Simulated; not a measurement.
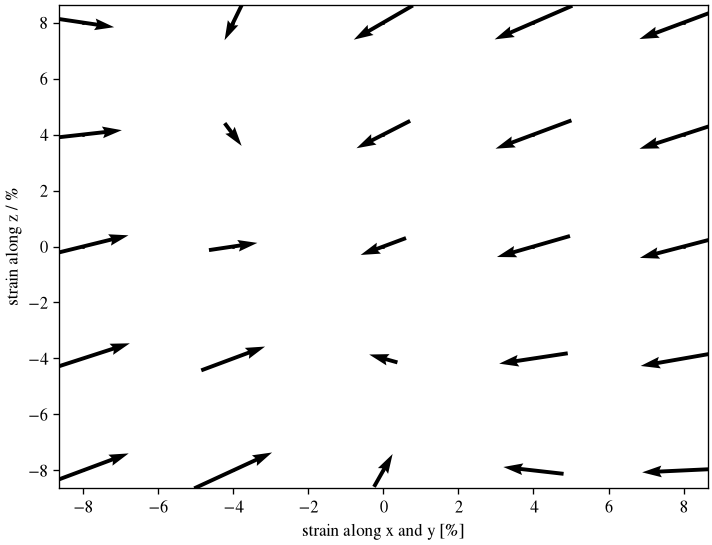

HgF₂ (Fm-3m, No. 225; 3 atoms in the cell). The cell is strained homogeneously, by one strain along x and y and another along z, with fractional coordinates fixed (x, y and z along the cube axes). First axis: strain along x and y. Second axis: strain along z. Grid: 5 × 5 points. Points are written as (first, second). The reference cell is the one listed in the database, not relaxed at this level. Theory: DFT LDA, scalar-relativistic, plane waves, PAW. Settings: cutoff 420 eV, k-mesh 8×8×8, gaussian smearing 0.05 eV, no spin polarisation.

The picture shows dots at the grid points, arrows along the force (downhill), their lengths compressed.

**The arrows alone are given. Where is the energy lowest?**

The arrows converge at about (−2 %, −2 %) (read from the interpolated surface).

The energy map of the same scan:

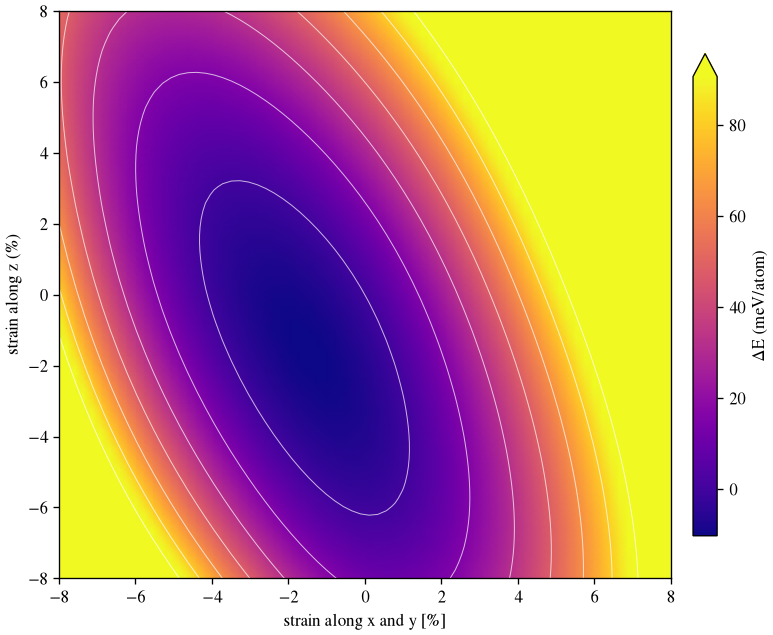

Energies are in meV/atom, from the unstrained cell; between grid points the surface is interpolated.
